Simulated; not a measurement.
**Two runs on SnO**

System: SnO (4 atoms in the cell).
Method of the first run: DFT, r2SCAN, plane waves, PAW, no spin polarisation.

The structure derives from a Materials Project entry. Text and figures count atoms from 1; the logs count them from 0 in places.

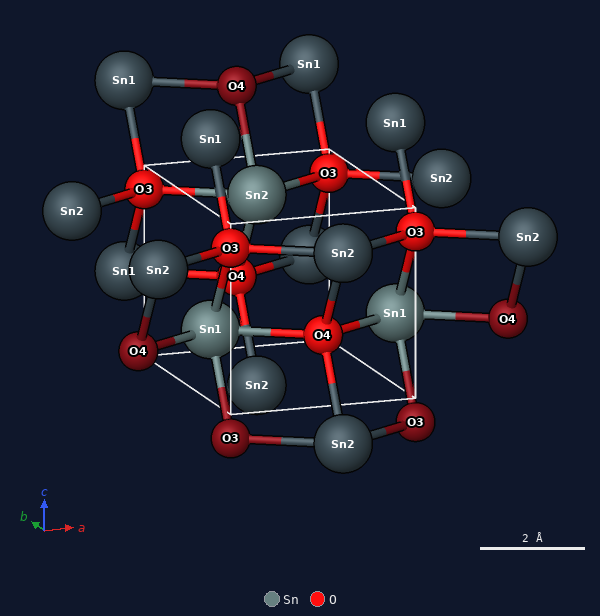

Fig. 1: The structure (ball-and-stick view of the cell of the calculation, seen slightly off an axis; neighbours outside the cell are drawn fainter; atoms are numbered from 1 in the order of the input). Near neighbours in the crystal (not all of them lie inside the picture): Sn has 4 O at 2.22 Å; O has 4 Sn at 2.22 Å.

## Input file, the first run
```yaml
crystal:
  lattice:
    - [3.8068917455, 0.0, 0.0]
    - [0.0, 4.9347796806, 0.0]
    - [0.0, 0.0, 3.8086140511]
  atoms:
    - { symbol: Sn, position: [0.0, 0.232499553, 0.3751027281] }
    - { symbol: Sn, position: [0.5, 0.767500447, -0.1248972719] }
    - { symbol: O, position: [0.0, 1.00009292, 0.8748982719] }
    - { symbol: O, position: [0.5, -9.292e-05, 0.3748982719] }
basis:
  ecutwfc: 500
kpoints:
  mp_grid: { grid: [8, 6, 8] }
hamiltonian:
  xc: r2scan
scf:
  occupations: { method: gaussian, width: 0.02 }
output:
  forces: true
  eigenvalues: true
  stress: true
accuracy: medium
```

Launched with:
```bash
dft run input.yaml --threads 2 --pin off --max-ram 5120MiB --backend cpu --events-out ev --progress --plain --runs-dir out
```

Hardware: 2 threads of Intel Xeon (Granite Rapids), 16 GiB of memory available, shared host.

## Output, shortened to warnings, some set-up lines, iterations and results (the first run)
```
Basis set: ecut = 500 eV, 1817 PW (Γ), exchange–correlation on 120×144×120 points (64 copies of the dense FFT grid, shifted against one another)
Symmetry: 4 space group operations
k-points: 100 of 384 (time reversal used)
Initial density: superposition of atomic densities (neutral atoms: chi_scale 0, normalization atom), corrected by the library's trained network
[...]
SCF iter   1: F=—  HF=-13214.612835 eV  |F-HF|=—  |Δ(HF+E_count)|=         —  Δρ=8.13e-3  dr2=4.21e-2  dr2_τ=1.15e-1  ethr=1.77e-3  ⟨swp⟩=6.2  Hψ=11157  notcnv=0
SCF iter   2: F=—  HF=-13214.691657 eV  |F-HF|=—  |Δ(HF+E_count)|=   7.88e-2  Δρ=4.91e-3  dr2=1.00e-2  dr2_τ=8.29e-4  ethr=1.05e-4  ⟨swp⟩=2.5  Hψ=4682  notcnv=0
SCF iter   3: F=—  HF=-13214.692126 eV  |F-HF|=—  |Δ(HF+E_count)|=   4.70e-4  Δρ=1.09e-3  dr2=7.06e-4  dr2_τ=9.51e-5  ethr=2.50e-5  ⟨swp⟩=3.0  Hψ=4697  notcnv=0
SCF iter   4: F=—  HF=-13214.692252 eV  |F-HF|=—  |Δ(HF+E_count)|=   1.26e-4  Δρ=2.80e-4  dr2=5.33e-5  dr2_τ=4.15e-6  ethr=1.76e-6  ⟨swp⟩=2.0  Hψ=3332  notcnv=0
SCF iter   5: F=—  HF=-13214.692263 eV  |F-HF|=—  |Δ(HF+E_count)|=   1.13e-5  Δρ=1.26e-4  dr2=1.17e-5  dr2_τ=7.29e-7  ethr=1.33e-7  ⟨swp⟩=2.0  Hψ=3240  notcnv=0
SCF iter   6: F=—  HF=-13214.692263 eV  |F-HF|=—  |Δ(HF+E_count)|=   1.15e-7  Δρ=2.64e-5  dr2=5.18e-7  dr2_τ=2.00e-8  ethr=2.93e-8  ⟨swp⟩=2.0  Hψ=3232  notcnv=0
SCF iter   7: F=-13214.692264 eV  HF=-13214.692264 eV  |F-HF|=2.17e-8  |Δ(HF+E_count)|=   1.48e-7  Δρ=6.64e-6  dr2=3.09e-8  dr2_τ=1.09e-9  ethr=2.50e-10  ⟨swp⟩=6.4  Hψ=11166  …
SCF 1 converged in 7 iterations: F = -13214.692264 eV  dr2 = 3.09e-8
SCF converged after 7 iterations
Free energy (F): -13214.692264 eV
Harris-Foulkes:  -13214.692264 eV  (|F-HF|=2.17e-8)
Internal energy: -13214.692264 eV  (E = F + TS)
E sigma→0 (E₀):  -13214.692264 eV
Fermi energy:    9.838218 eV
--- Per-component energies (eV) ---
  E_band       = -224.327199
  E_kinetic    = 726.010356
  E_local      = -2765.210785  (includes V_loc(G=0)·N_el)
  E_nonlocal   = 29.981295
  E_hartree    = 1490.196829
  E_xc         = -896.588857
  E_vxc        = -420.011100  (∫ρ·V_xc dr)
  E_paw        = -8638.954954  (= ΣΔE_a)
  E_vpaw       = -801.873550  (= ΣTr[D̂ρ^β])
  E_aug_tail   = 0.001981  (compensation charges beyond the density's cutoff)
  E_vtau       = 26.381427  (kinetic-family band-sum trace: ∫τ·v_τ [+ j·A + Jᵃ·Aᵃ] dr)
  E_ewald      = -3161.534887
  E_core_change = 1.406758  (= ΣΔE_core)
  E_smearing   = -0.000000  (= −TS)
  E_closure    = -0.000000  (closes the sum)
  Σ components = -13214.692264   (vs F -13214.692264, Δ=0.00e0)
--- Forces (eV/Å), atoms counted from 1 ---
  atom   1  Sn     0.00000000    -0.00491144    -0.00277192
  atom   2  Sn     0.00000000     0.00491144    -0.00277192
  atom   3  O      0.00000000    -0.00039699     0.00277224
  atom   4  O      0.00000000     0.00039699     0.00277224
  max |Σ_I F_I| component: 6.36e-7 eV/Å
--- Stress (GPa, compression-positive) ---
       -0.003501       0.000000       0.000000
        0.000000      -0.003437      -0.000000
        0.000000      -0.000000      -0.005257
  P = ⅓ Tr σ = -0.0041 GPa (-0.041 kbar)
```

For the second run the input was changed thus:
```diff
+  xc_grid: 2
-  mp_grid: { grid: [8, 6, 8] }
+  mp_grid: { grid: [8, 4, 6] }
-accuracy: medium
```

How does the second run compare with the first run?

The free energy of the second run is 0.18 meV per atom higher, the joint effect of these numerical settings, which can't be told apart here. The number of SCF iterations is the same. The irreducible k-points go from 100 to 60. On the same kind of shared host the second run took about 0.57 times as long.

## Output, shortened to warnings, some set-up lines, iterations and results (the second run)
```
Basis set: ecut = 500 eV, 1817 PW (Γ), exchange–correlation on 60×72×60 points (8 copies of the dense FFT grid, shifted against one another)
Symmetry: 4 space group operations
k-points: 60 of 192 (time reversal used)
Initial density: superposition of atomic densities (neutral atoms: chi_scale 0, normalization atom), corrected by the library's trained network
[...]
SCF iter   1: F=—  HF=-13214.612174 eV  |F-HF|=—  |Δ(HF+E_count)|=         —  Δρ=8.14e-3  dr2=4.22e-2  dr2_τ=1.15e-1  ethr=1.77e-3  ⟨swp⟩=6.2  Hψ=6715  notcnv=0
SCF iter   2: F=—  HF=-13214.690954 eV  |F-HF|=—  |Δ(HF+E_count)|=   7.88e-2  Δρ=4.91e-3  dr2=1.00e-2  dr2_τ=8.34e-4  ethr=1.05e-4  ⟨swp⟩=2.5  Hψ=2812  notcnv=0
SCF iter   3: F=—  HF=-13214.691427 eV  |F-HF|=—  |Δ(HF+E_count)|=   4.73e-4  Δρ=1.10e-3  dr2=7.17e-4  dr2_τ=9.54e-5  ethr=2.50e-5  ⟨swp⟩=3.0  Hψ=2799  notcnv=0
SCF iter   4: F=—  HF=-13214.691553 eV  |F-HF|=—  |Δ(HF+E_count)|=   1.26e-4  Δρ=2.81e-4  dr2=5.35e-5  dr2_τ=4.17e-6  ethr=1.79e-6  ⟨swp⟩=2.0  Hψ=2008  notcnv=0
SCF iter   5: F=—  HF=-13214.691561 eV  |F-HF|=—  |Δ(HF+E_count)|=   8.02e-6  Δρ=1.26e-4  dr2=1.18e-5  dr2_τ=7.33e-7  ethr=1.34e-7  ⟨swp⟩=2.0  Hψ=1944  notcnv=0
SCF iter   6: F=—  HF=-13214.691561 eV  |F-HF|=—  |Δ(HF+E_count)|=   9.36e-8  Δρ=2.68e-5  dr2=5.35e-7  dr2_τ=2.01e-8  ethr=2.94e-8  ⟨swp⟩=2.0  Hψ=1945  notcnv=0
SCF iter   7: F=-13214.691561 eV  HF=-13214.691561 eV  |F-HF|=2.16e-8  |Δ(HF+E_count)|=   1.45e-7  Δρ=6.69e-6  dr2=3.12e-8  dr2_τ=1.11e-9  ethr=2.50e-10  ⟨swp⟩=6.4  Hψ=6675  …
SCF 1 converged in 7 iterations: F = -13214.691561 eV  dr2 = 3.12e-8
SCF converged after 7 iterations
Free energy (F): -13214.691561 eV
Harris-Foulkes:  -13214.691561 eV  (|F-HF|=2.16e-8)
Internal energy: -13214.691561 eV  (E = F + TS)
E sigma→0 (E₀):  -13214.691561 eV
Fermi energy:    9.838231 eV
--- Per-component energies (eV) ---
  E_band       = -224.325247
  E_kinetic    = 726.011135
  E_local      = -2765.213938  (includes V_loc(G=0)·N_el)
  E_nonlocal   = 29.981464
  E_hartree    = 1490.199494
  E_xc         = -896.588134
  E_vxc        = -420.010587  (∫ρ·V_xc dr)
  E_paw        = -8638.955435  (= ΣΔE_a)
  E_vpaw       = -801.874322  (= ΣTr[D̂ρ^β])
  E_aug_tail   = 0.001981  (compensation charges beyond the density's cutoff)
  E_vtau       = 26.380628  (kinetic-family band-sum trace: ∫τ·v_τ [+ j·A + Jᵃ·Aᵃ] dr)
  E_ewald      = -3161.534887
  E_core_change = 1.406758  (= ΣΔE_core)
  E_smearing   = -0.000000  (= −TS)
  E_closure    = 0.000000  (closes the sum)
  Σ components = -13214.691561   (vs F -13214.691561, Δ=0.00e0)
--- Forces (eV/Å), atoms counted from 1 ---
  atom   1  Sn     0.00000000    -0.00548801    -0.00277144
  atom   2  Sn     0.00000000     0.00548801    -0.00277144
  atom   3  O      0.00000000    -0.00058961     0.00276197
  atom   4  O      0.00000000     0.00058961     0.00276197
  max |Σ_I F_I| component: 1.90e-5 eV/Å
--- Stress (GPa, compression-positive) ---
       -0.001673       0.000000       0.000000
        0.000000       0.003355      -0.000000
        0.000000      -0.000000      -0.010025
  P = ⅓ Tr σ = -0.0028 GPa (-0.028 kbar)
```

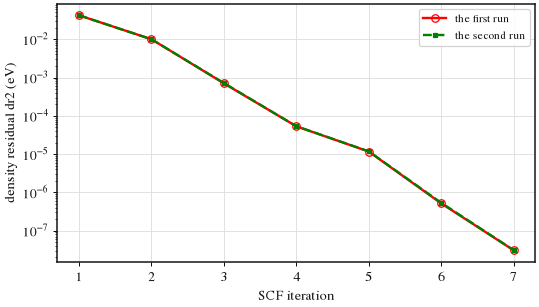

Fig. 2: Convergence of the two runs: density residual dr2 against the SCF iteration. The first run takes 7 iterations in all, and the second run takes 7.

## The two runs side by side

| quantity | the first run | the second run |
| --- | --- | --- |
| outcome | converged | converged |
| free energy per atom (eV) | −3303.6731 | −3303.6729 |
| gap on the mesh (eV) | 0.36 | 0.36 |
| pressure (GPa) | 0.00 | 0.00 |
| largest force (eV/Å) | 0.006 | 0.006 |
| SCF iterations | 7 | 7 |
| irreducible k-points | 100 | 60 |
| plane waves at Γ | 1817 | 1817 |
| wall time (shared host) | 15 s | 8.6 s |
